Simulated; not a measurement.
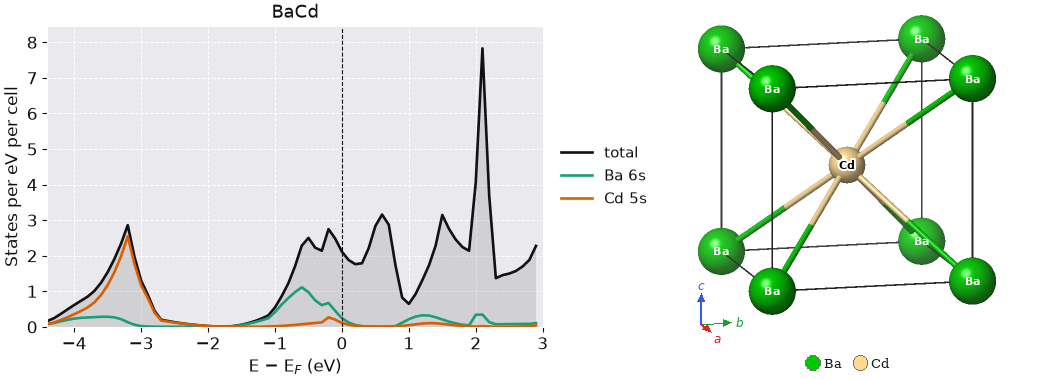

Density of states, beside the structure. Energies are counted from the Fermi level. The partial curves are projected on Löwdin-orthogonalised atomic shells; they sum to less than the total at higher energies, where shells without a projector contribute.

System: BaCd, space group Pm-3m, 2 atoms in the cell.

Computed with an electronic-structure code: DFT PBE, scalar-relativistic, plane waves, PAW, no spin polarisation, 4×4×4 k mesh.

Metal or insulator, and how many states lie at the Fermi level?

Answer. It is a metal. The density of states at the Fermi level is about 2.2 per eV and cell (mean within 0.25 eV), or 1.1 per atom.

The k mesh is coarse for this system.

The PBE single point behind this (2 atoms in its input) took 3.7 s on one thread (processor not recorded). The program was a development build.
